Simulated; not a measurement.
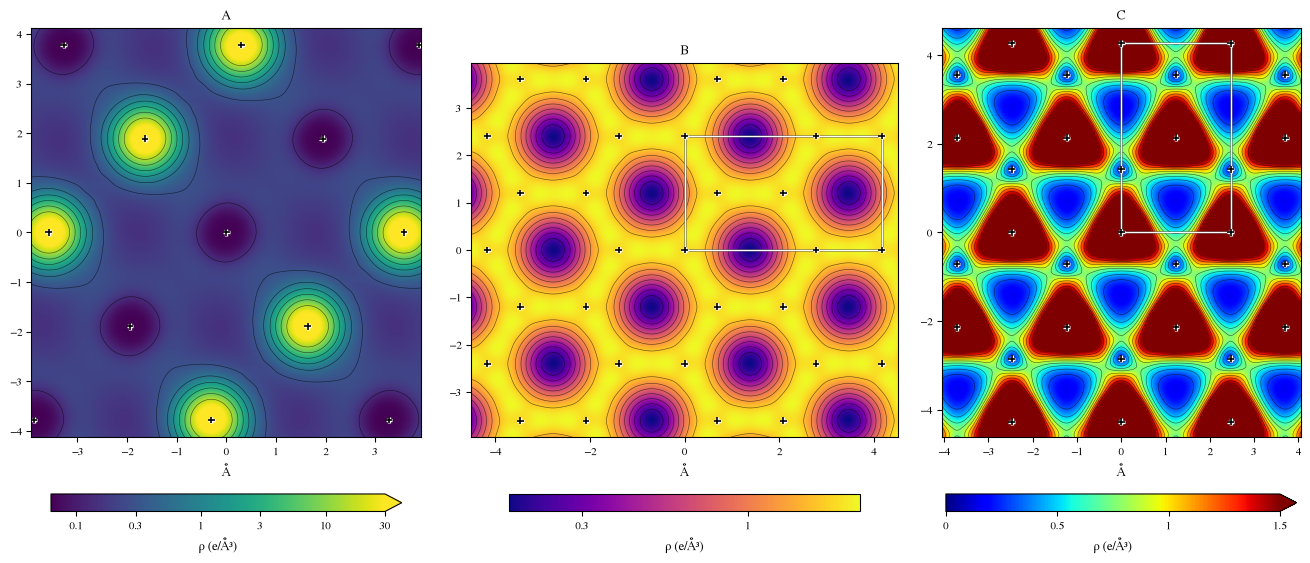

The valence pseudo-density of 3 systems, each on a plane through atoms (crosses mark nuclei in the plane).

Computed with Kohn-Sham DFT of a periodic cell, LDA, built-in PAW.

System 1: AlNi, the (111) plane of the conventional cell. Space group C2/m; a structure from a database of computed crystals, not necessarily the ambient phase; computed pressure about −10 GPa in this cell; the program warned that a starting moment wasn't kept; spin-polarised, but the moments vanished.

System 2: BN, the (010) plane of the conventional cell. Space group Fmm2; a structure from a database of computed crystals, not necessarily the ambient phase; computed pressure about 6 GPa in this cell.

```
N B
1.0
     2.46943    0.00000    0.00000
     0.00000    6.89615    0.00000
     0.00000    0.00000    4.27363
N B
4 4
Cartesian
  1.2347 0.0000 0.7122
  0.0000 3.4481 0.7122
  0.0000 0.0000 2.8490
  1.2347 3.4481 2.8490
  0.0000 0.0000 0.0002
  1.2347 3.4481 0.0002
  1.2347 0.0000 2.1370
  0.0000 3.4481 2.1370
```

System 3: C, the (001) plane of the conventional cell. Space group C2/m; a structure from a database of computed crystals, not necessarily the ambient phase; computed pressure about 14 GPa in this cell.

```
C
1.0
     4.16779    0.00000    0.00000
     0.00000    2.40642    0.00000
    -1.35092    0.00000    3.43132
C
4
Direct
  0.16664 0.00000 0.99991
  0.66664 0.50000 0.99991
  0.33336 0.50000 0.00009
  0.83336 0.00000 0.00009
```

Question: Match each panel to its system.

Answer: Panel A is system 1, AlNi: the plane holds Ni and Al. Al–Ni (2.50 Å): ρ is about 0.3 e/Å³ halfway. Panel B is system 3, C: the plane holds C. C–C (1.39 Å): ρ is about 2.2 e/Å³ halfway. Panel C is system 2, BN: the plane holds N and B. B–N (1.42 Å): ρ at the midpoint is about 1.9 e/Å³.

Timing: 3 timed runs behind this (LDA single point; inputs of 2 atoms) needed 2.9 to 9.1 s of wall time each, on 2 threads of Intel Xeon at 2.7 GHz. Launch command: `dft run input.yaml --threads 2 --pin off --max-ram 5632MiB --backend cpu --events-out ev --progress --plain --runs-dir out`. The hosts were shared, so the times are rough. The program was a development build.
